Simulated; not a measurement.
Single-point calculation, with input and output: BN

The run: single-point calculation of BN (F-43m, 2 atoms in the cell). Method and program: DFT PBE, scalar-relativistic, plane waves, PAW, no spin polarisation.

The structure derives from an entry of the Crystallography Open Database. It belongs to a series of runs on one base structure; here: volume × 1.040. Figures and captions count atoms from 1; the log counts them from 0 in places.

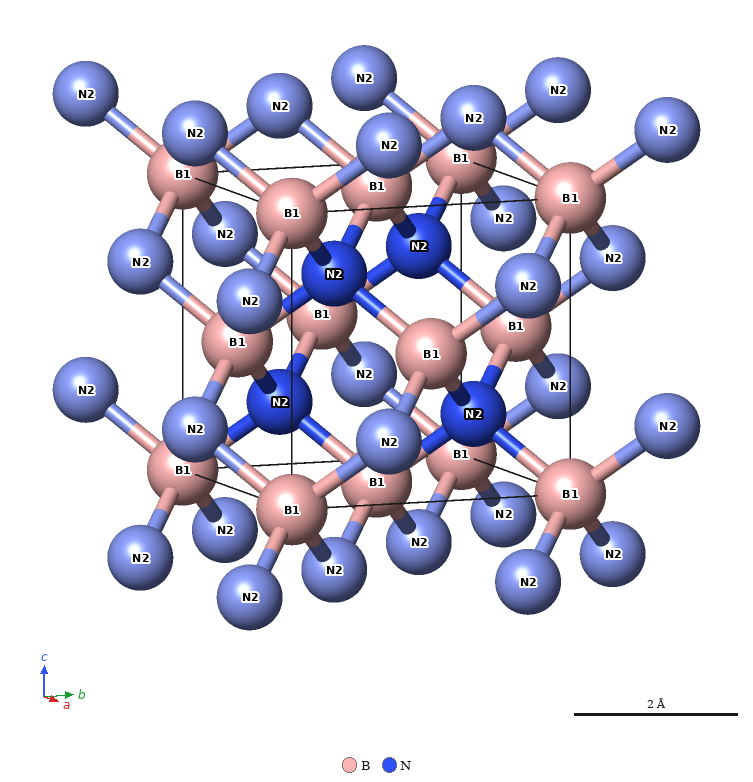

*The input geometry (ball-and-stick view of the cell 4 times as large as that of the calculation, set on its symmetry axes, seen slightly off an axis; neighbours outside the cell are drawn fainter; atoms are numbered from 1 in the order of the input). An atom can appear more than once, as a periodic image.*

Near neighbours in the periodic cell (some may lie outside the picture): B has 4 N at 1.59 Å; N has 4 B at 1.59 Å.

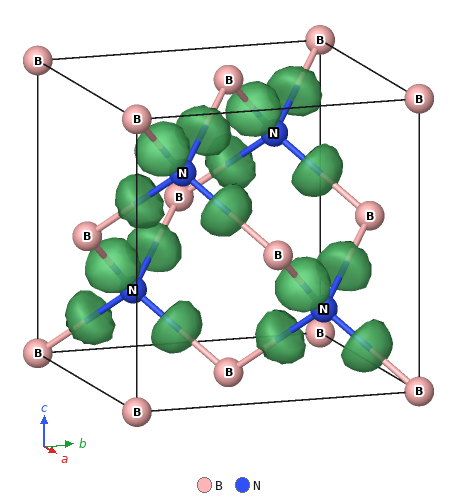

*Isosurface of the electron localisation function at 0.85 (green), seen slightly off an axis. Only the valence region is drawn (cores and ρ < 0.01 e/Å³ removed). Sticks mark near contacts. The outline is the cell set on symmetry axes.*

The ELF exceeds this value in 16 regions between bonded B–N atoms (shared pairs), counted in one cell of 8 atoms. Along the contacts the grid gives the following. B–N (1.59 Å): the ELF peaks at about 0.95 between the atoms (a polar covalent bond). In a PAW calculation such maps are meaningful between the atoms, not at the nuclei.

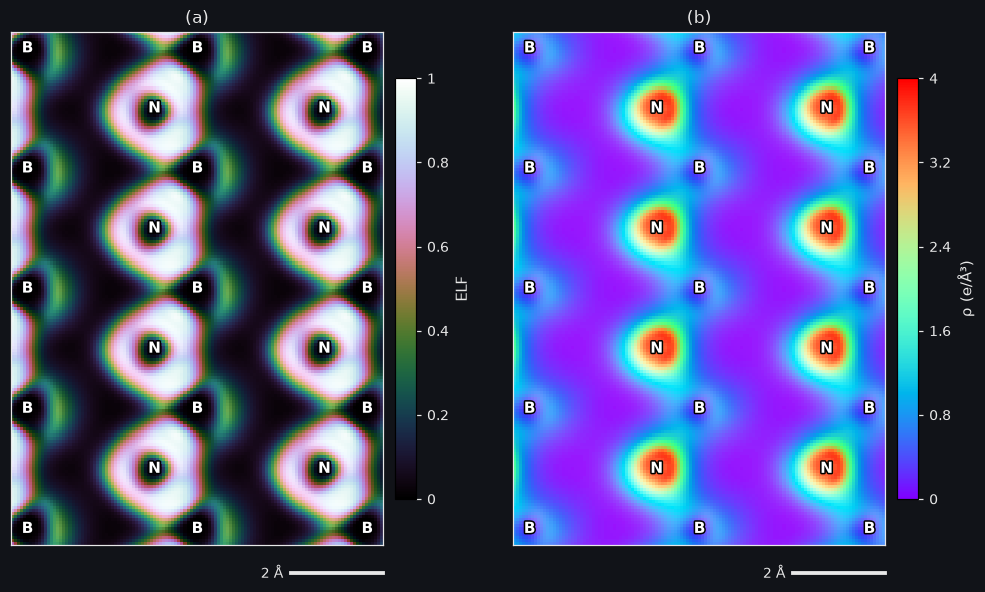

*(a) ELF; (b) valence electron density on the (110) plane of the conventional cell.*

The section cuts through B and N sites. Away from the nuclei the density in this plane falls to 0.08 e/Å³ at its lowest.

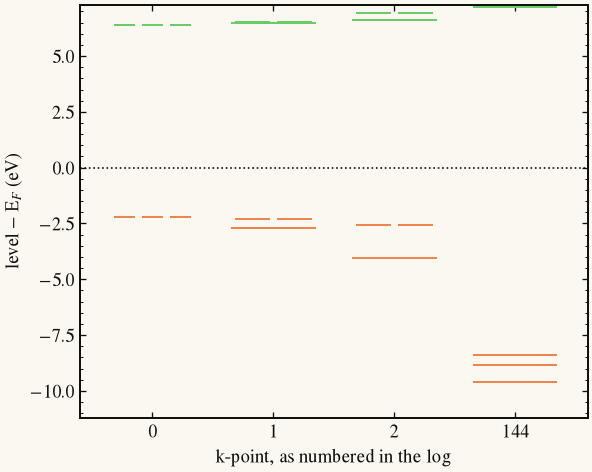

*Kohn–Sham levels near the Fermi level (dotted) at the few k-points that the log prints; levels within 0.02 eV of each other stand side by side.*

Among these points the highest filled and lowest empty levels are 8.60 eV apart; the gap on the full mesh, 4.42 eV, has an edge at a point that isn't printed.

The input that produced these results follows, with the program's output.

The input:
```yaml
crystal:
  lattice:
    - [0.0, 1.8361920396, 1.8361920396]
    - [1.8361920396, 0.0, 1.8361920396]
    - [1.8361920396, 1.8361920396, 0.0]
  atoms:
    - { symbol: B, position: [0.0, 0.0, 0.0] }
    - { symbol: "N", position: [0.75, 0.75, 0.75] }
basis:
  ecutwfc: 420
  ecutrho_ratio: 4
kpoints:
  mp_grid: { grid: [16, 16, 16] }
hamiltonian:
  xc: pbe
scf:
  occupations: { method: gaussian, width: 0.05 }
output:
  forces: true
  stress: true
  eigenvalues: true
  write_density: true
  write_potential: true
  elf: true
  volumetric_format: npy
```

Command:
```bash
dft run input.yaml --threads 4 --pin off --max-ram 7168MiB --backend cpu --events-out ev --progress --plain --runs-dir out
```

Output:
```
Engine: dft, aarch64-unknown-linux-gnu
Pseudopotentials: kind: paw
Pseudopotential: B, paw, valence charge 3, recommended cutoff 420 eV (normal), B.paw
Pseudopotential: N, paw, valence charge 5, recommended cutoff 420 eV (normal), N.paw
Functional definition: PBE
  parameter kappa = 0.804
  parameter beta = 0.06672455060314922
  exchange = pbe_x(kappa = kappa, mu = beta*pi^2/3)
  correlation = pbe_c(beta = beta)
Crystal: 2 atoms, lattice volume = 12.382 Å³
Basis set: ecut = 420 eV, 259 PW (Γ), exchange–correlation on 36×36×36 points (8 copies of the dense FFT grid, shifted against one another)
Bands: 8, of which v1, the nominal top of the filled ones, is band 4 counted from 1 (3 counted from 0)
Symmetry: 24 space group operations
Space group: F-43m (ITA 216), of the structure as read, at distance tolerance 2.3e-5 Å
k-points: 145 of 4096 (time reversal used)
Non-local potential: B, projectors of the file, l = 0: 2, l = 1: 2, l = 2: 1
Non-local potential: N, projectors of the file, l = 0: 2, l = 1: 2, l = 2: 1
PAW form: soft (Blöchl's): semilocal exchange-correlation on the pseudo side does not see the compensation charge
PAW one-centre angular grid: B, 110 points (default); XC on 64 Gauss nodes
PAW one-centre angular grid: N, 110 points (default); XC on 64 Gauss nodes
Initial density: superposition of atomic densities (neutral atoms: chi_scale 0, normalization atom), corrected by the library's trained network
Initial wavefunctions: pseudopotential atomic-orbital guess
Functional: x = pbe(κ = 0.804, μ = 0.2195149727645171), c = pbe(β = 0.06672455060314922)
SCF iter   1: F=—  HF=-542.255040 eV  |F-HF|=—  |Δ(HF+E_count)|=         —  Δρ=1.89e-3  dr2=2.62e-4  ethr=1.77e-3  ⟨swp⟩=4.3  Hψ=7351  notcnv=0
preconditioner: auto → none  [insulator: Δε(μ)=4.429 eV  Ē_g=19.343 eV  σ=0.050 eV  W_gap=1.00  n_scr=0 (ndim 8)  ℏωp=29.8 eV  f_vac=0.000  D(μ)=0.00/eV (n_scr^D=0)  ε∞_Penn≈3.4]
SCF iter   2: F=—  HF=-542.255107 eV  |F-HF|=—  |Δ(HF+E_count)|=   6.73e-5  Δρ=9.31e-4  dr2=3.39e-5  ethr=3.27e-6  ⟨swp⟩=2.3  Hψ=2862  notcnv=0
SCF iter   3: F=—  HF=-542.255135 eV  |F-HF|=—  |Δ(HF+E_count)|=   2.87e-5  Δρ=4.47e-4  dr2=6.61e-6  ethr=4.24e-7  ⟨swp⟩=2.0  Hψ=1567  notcnv=0
SCF iter   4: F=—  HF=-542.255149 eV  |F-HF|=—  |Δ(HF+E_count)|=   1.36e-5  Δρ=1.30e-4  dr2=5.22e-7  ethr=8.27e-8  ⟨swp⟩=2.0  Hψ=1741  notcnv=0
iter 5 did not close the SCF: its close was put off for the readings that it lacked (scf_convergence_deferred on its scf_iter line)
SCF iter   5: F=-542.255150 eV  HF=-542.255150 eV  |F-HF|=4.05e-8  |Δ(HF+E_count)|=   1.36e-6  Δρ=2.21e-5  dr2=1.50e-8  ethr=6.53e-9  ⟨swp⟩=2.9  Hψ=1846  notcnv=0
SCF iter   6: F=-542.255150 eV  HF=-542.255150 eV  |F-HF|=2.69e-10  |Δ(HF+E_count)|=   4.29e-8  Δρ=1.78e-6  dr2=9.67e-11  ethr=1.87e-10  ⟨swp⟩=4.7  Hψ=5408  notcnv=0
SCF 1 converged in 6 iterations: F = -542.255150 eV  dr2 = 9.67e-11
  greatest PAW one-centre occupation: 0.783 electrons in one spin orbital (limit 2), on the N atom at site 1 (counted from 0), in its partial waves of l = 0
SCF converged after 6 iterations
Free energy (F): -542.255150 eV
Harris-Foulkes:  -542.255150 eV  (|F-HF|=2.69e-10)
Internal energy: -542.255150 eV  (E = F + TS)
E sigma→0 (E₀):  -542.255150 eV
Fermi energy:    12.643947 eV
--- Per-component energies (eV) ---
  E_band       = 22.341339
  E_kinetic    = 182.865281
  E_local      = -179.947825  (includes V_loc(G=0)·N_el)
  E_nonlocal   = 56.211313
  E_hartree    = 50.342343
  E_xc         = -92.760979
  E_vxc        = -115.329341  (∫ρ·V_xc dr)
  E_paw        = -206.180794  (= ΣΔE_a)
  E_vpaw       = -22.142799  (= ΣTr[D̂ρ^β])
  E_aug_tail   = 0.000099  (compensation charges beyond the density's cutoff)
  E_ewald      = -352.784589
  E_smearing   = -0.000000  (= −TS)
  E_closure    = -0.000000  (closes the sum)
  Σ components = -542.255150   (vs F -542.255150, Δ=0.00e0)
--- Forces (eV/Å), atoms counted from 1 ---
  atom   1  B     -0.00000000     0.00000000     0.00000000
  atom   2  N      0.00000000     0.00000000    -0.00000000
  max |Σ_I F_I| component: 5.92e-16 eV/Å
--- Stress (GPa, compression-positive) ---
      -13.541697       0.000000      -0.000000
        0.000000     -13.541697       0.000000
       -0.000000       0.000000     -13.541697
  P = ⅓ Tr σ = -13.5417 GPa (-135.417 kbar)
--- Band table (eV; the first three rows and the last of 145) ---
  k-point 0: bands = ["-9.2707", "10.4348", "10.4348", "10.4348", "19.0394", "19.0394", "19.0394", "20.0009"]
  k-point 1: bands = ["-9.1791", "9.9180", "10.3360", "10.3360", "19.1182", "19.1893", "19.1893", "20.3606"]
  k-point 2: bands = ["-8.9062", "8.6172", "10.0738", "10.0738", "19.2582", "19.5801", "19.5801", "21.2782"]
  k-point 144: bands = ["-3.6954", "3.0477", "3.8175", "4.2549", "19.8358", "23.1678", "24.3663", "24.6512"]
```

Summary:

- outcome: converged
- space group (tolerance 0.01 Å): F-43m (216)
- electrons treated: 8
- free energy: −542.2552 eV
- Fermi energy: 12.644 eV
- gap on the k-point mesh: 4.42 eV
- pressure: −13.54 GPa
- largest force (length of the vector): under 0.001 eV/Å
- hardware: 4 threads of Arm Neoverse V2, 24 GiB of memory available, shared host
- wall time: 0.62 s (CPU time 2 s)
- peak memory: 0.28 GiB

Notes:

The cell is under a tension of 13.5 GPa at this level, so it is not at its volume of zero pressure.
